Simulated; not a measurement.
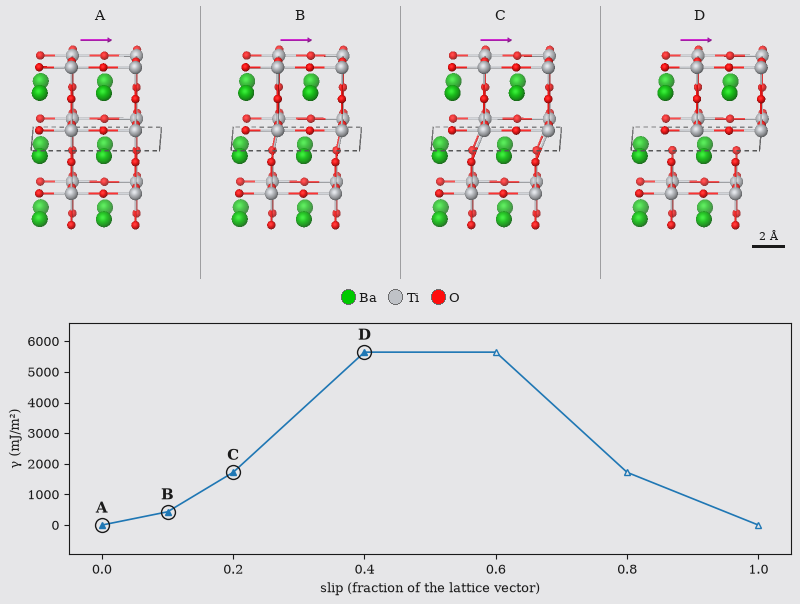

Energy scan for crystalline BaTiO$_{3}$ (Pm-3m), in which the crystal above a cut along the (1 0 0) plane of the conventional cell (between a plane of Ba/O below and one of O/Ti above, 2.01 Å apart) is slid rigidly by fractions of an in-plane lattice vector 4.02 Å long (a generalised stacking fault). One cut stands in each cell, which starts 12.1 Å high; nothing is relaxed, and the dashed outline marks the cut, the arrow on top the direction of slip. The lettered frames are marked on the plot. Hollow markers are points alike by symmetry, not computed again. A ball-and-stick model of the layers on both sides of the cut, seen from the side, nearly along the cut plane.

Theory: DFT PBE, scalar-relativistic, plane waves, PAW. Settings: plane-wave cutoff 420 eV; k-point mesh 7 × 7 × 3; occupations gaussian; smearing width 0.05 eV; no spin polarisation. Energies (free energies at the smearing named) are counted from the relaxed crystal.

Q: Describe the profile.

A: The curve starts and ends at zero, since a full lattice vector restores the crystal. Its highest computed point is 5644 mJ/m² at slip 0.40 and 0.60. The points are too sparse to place its extrema closely. Relaxation across the fault would lower the values.

The computed points:

```
slip (fraction of the lattice vector)  γ (mJ/m²)
                                 0.00          0
                                 0.10        433
                                 0.20       1721
                                 0.40       5644
                                 0.60       5644
                                 0.80       1721
                                 1.00          0
```

Points that are alike by symmetry were computed once.

Time and hardware: 4 of the runs behind this (PBE single point; inputs of 15 atoms) took 18 to 33 s of wall time each, on 2 threads of Arm Neoverse V2. Launch command: `dft run input.yaml --threads 2 --pin off --max-ram 5120MiB --backend cpu --events-out ev --progress --plain --runs-dir out`. The hosts were shared, so the times are rough. The program was a development build.
